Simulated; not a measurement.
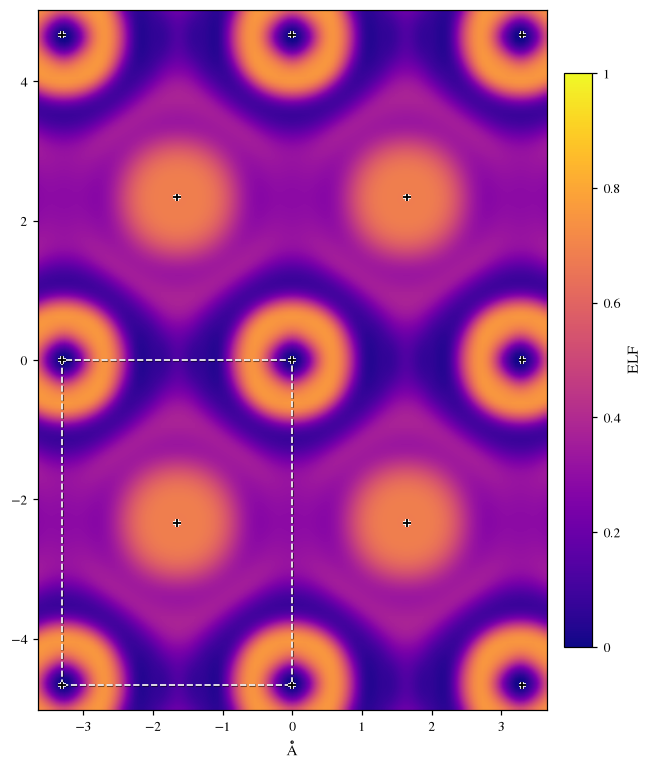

The electron localisation function on a plane through atoms (crosses mark nuclei in the plane).

The calculation used DFT PBE, scalar-relativistic, plane waves, PAW.

Candidates:
A. InAs, a = 4.51 Å, b = 4.51 Å, c = 7.40 Å, α = 90.00°, β = 90.00°, γ = 120.00°. Space group P6₃mc; a structure from a database of computed crystals, not necessarily the ambient phase; changed on purpose from its base cell (volume × 1.10, shape and atoms relaxed); computed pressure about −4 GPa in this cell.
B. ScPt, a = 3.30 Å, b = 3.30 Å, c = 3.30 Å, α = 90.00°, β = 90.00°, γ = 90.00°. Space group Pm-3m; computed without spin polarisation.

Q: Which system is this?

A: Candidate B: ScPt on the (011̄) plane of the conventional cell, which holds Sc and Pt. Sc–Pt (2.86 Å): the ELF is about 0.30 at the midpoint.

Wall time of the runs: PBE cell relaxation (2 atoms), 25 s on one thread; PBE fixed-volume relaxation (4 atoms), 46 s on 2 threads. They ran on Arm Neoverse V1. Each time covers all that its run computed. The hosts were shared with other jobs. The program was a development build.
